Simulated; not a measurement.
System: Li₃Au.

Input file:

```
crystal:
  lattice:
    - [0.0, 3.2128000035, 3.2128000035]
    - [3.2128000035, 0.0, 3.2128000035]
    - [3.2128000035, 3.2128000035, 0.0]
  atoms:
    - { symbol: Au, position: [0.0, 0.0, 0.0] }
    - { symbol: Li, position: [0.5, 0.5, 0.5] }
    - { symbol: Li, position: [0.75, 0.75, 0.75] }
    - { symbol: Li, position: [0.25, 0.25, 0.25] }
hamiltonian:
  xc: pbe
  pseudopotentials: { kind: paw }
kpoints:
  mp_grid: { grid: [7, 7, 7] }
scf:
  occupations: { method: fermi_dirac, width: 0.05 }
output:
  forces: true
  stress: true
  eigenvalues: true
  write_density: true
  write_potential: true
  elf: true
  volumetric_format: npy
```

Run with:

```sh
dft run input.yaml --threads 2 --pin off --max-ram 5120MiB --backend cpu --events-out ev --progress --plain --runs-dir out
```

Below, planes, directions and counts refer to the conventional cell (a = 6.43 Å, b = 6.43 Å, c = 6.43 Å, α = 90.00°, β = 90.00°, γ = 90.00°).

Space group Fm-3m.

Level of theory: Kohn-Sham DFT of a periodic cell, PBE, built-in PAW.

Question: What will maps of the valence pseudo-density and electron localisation function show?

Answer: Li–Li (2.78 Å): the density is about 0.05 e/Å³ at the midpoint; the ELF is about 0.25 at the midpoint (no localised pair shows between them).
Li–Au (2.78 Å): ρ is about 0.21 e/Å³ halfway; the ELF is about 0.35 at the midpoint.

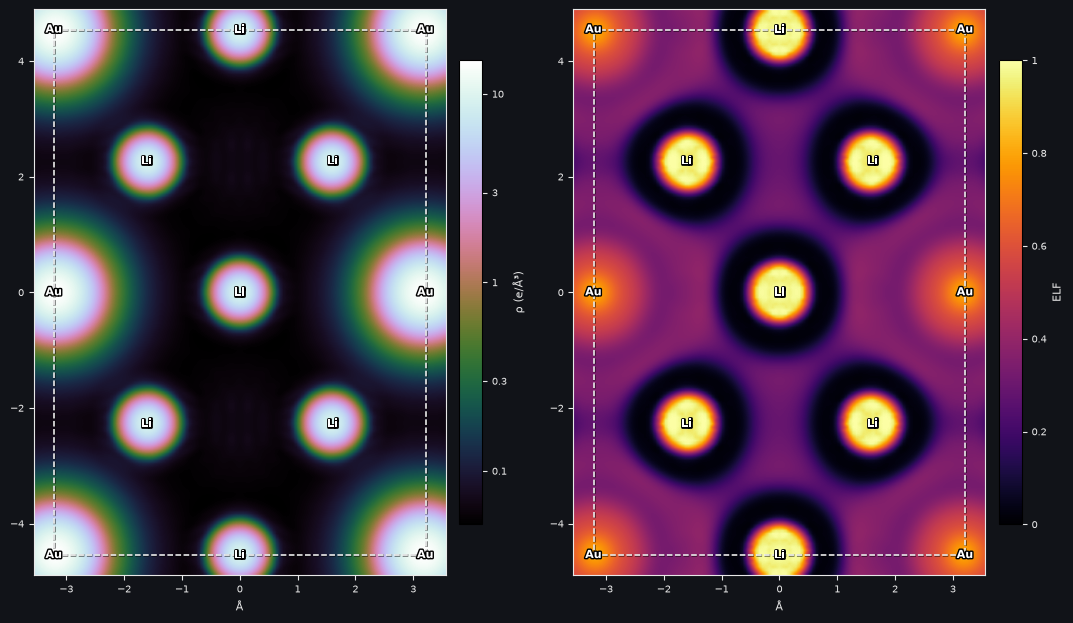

Computed valence pseudo-density and electron localisation function on the (101) plane of the conventional cell, in this order. 

The PBE single point behind this (4 atoms in its input) took 1.1 s of wall time on 2 threads of Arm Neoverse V1, with a peak memory of 0.32 GiB. The host was shared with other jobs. The program was a development build.
